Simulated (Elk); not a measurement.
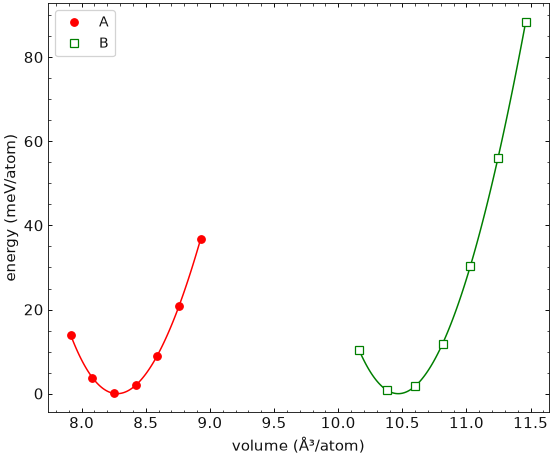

The figure compares two calculations of the energy against volume, each curve from its own zero. The first is for AlN, space group Fm-3m (No. 225).

The cell holds 2 atoms.

Method: all-electron LAPW DFT, no spin polarisation; energies at scaled volumes of the given cell, shape and fractions fixed, counted from the fit's minimum, third-order Birch-Murnaghan fit (Elk 11.2.3 (patched build)). Level: PBEsol.

- k mesh: 11×11×11
- occupations: Fermi–Dirac
- smearing width: 0.05 eV
- potentials: APW+lo converged
- program settings: rgkmax 10

In the second, Al is replaced by Ta on all its sites, which gives TaN in the same structure. The second calculation uses k mesh 10×10×10.

Which of A and B is the second calculation, and what did the change do?

B. The equilibrium volume rises from 8.28 to 10.47 Å³/atom (+26 %) and the bulk modulus rises from 261 to 354 GPa (+36 %).

V0 and the bulk modulus come from third-order Birch–Murnaghan fits.

Run times: of two timed runs behind this (PBEsol equation of state; inputs of 2 atoms), the shorter took 4.6 min of wall time and the longer 5.5 min, on 2 threads of Arm Neoverse V2. Launch command: `OMP_NUM_THREADS=2 elk`. The hosts were shared with other jobs.
